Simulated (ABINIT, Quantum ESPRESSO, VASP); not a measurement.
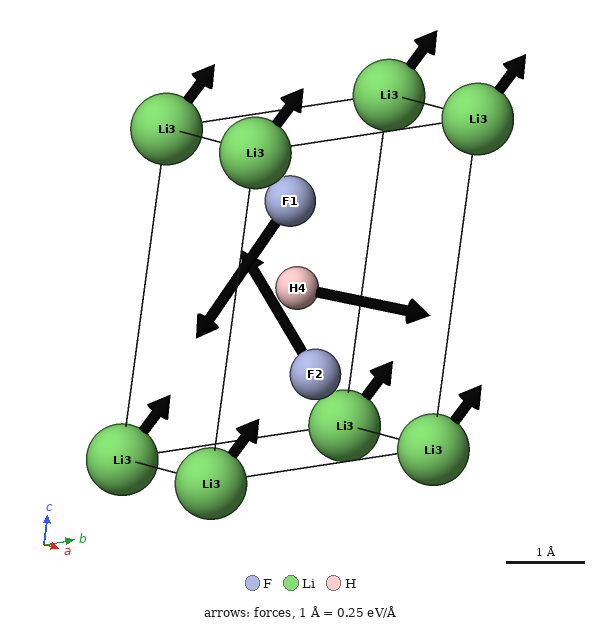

LiHF2 (4 atoms) with its atoms moved off their places at random, by some hundredths of an ångström. The arrows are the forces from Quantum ESPRESSO (SSSP 1.3 efficiency). The parent cell is a structure listed in the Materials Project. It needn't be the stable form of this composition.

```
F Li H
1.0
     1.46698    0.84696    4.36669
    -1.46698    0.84696    4.36669
     0.00000   -1.69393    4.36669
F Li H
2 1 1
Direct
  0.55594 0.61184 0.59409
  0.41258 0.41601 0.40779
  0.99592 0.99735 0.00206
  0.50737 0.48551 0.50743
```

The same cell was run in three programs or potential sets. Alike in all runs: functional PBE; k mesh 11 × 11 × 11 on the run's cell of 4 atoms; occupations fermi-dirac, width 0.05 eV; no spin polarisation; no spin-orbit coupling. The table gives the size of the force on each atom, with the net force on the cell removed.

```tsv
program	force on F1 (eV/Å)	force on F2 (eV/Å)	force on Li3 (eV/Å)	force on H4 (eV/Å)
Quantum ESPRESSO (SSSP 1.3 efficiency)	0.474	0.389	0.156	0.389
ABINIT (JTH PAW PBE v2.0)	?	?	?	?
VASP (PBE potentials, release 64 F, Li_sv, H)	0.458	0.368	0.159	0.385
```

**What does ABINIT (JTH PAW PBE v2.0) give?**

0.486 eV/Å on F1, 0.399 eV/Å on F2, 0.161 eV/Å on Li3 and 0.388 eV/Å on H4. The medians of the other rows are 0.466, 0.379, 0.158, 0.387 eV/Å.

**How well do the programs agree?**

The force on F1, the largest, spans 0.458 to 0.486 eV/Å. Against the median force vectors, the rows deviate by 0.009 eV/Å rms as a rule, and VASP (PBE potentials, release 64 F, Li_sv, H) most, by 0.016 eV/Å. With one functional throughout, the spread comes from potentials, basis sets and numerical settings. Deviations count direction as well as size.

Wall-clock times with 4 atoms in the input: PBE single point in Quantum ESPRESSO, 9.8 min on one thread of Arm Neoverse V1. Each time covers all that its run computed. The hosts were shared with other jobs. The version of Quantum ESPRESSO was 7.5.
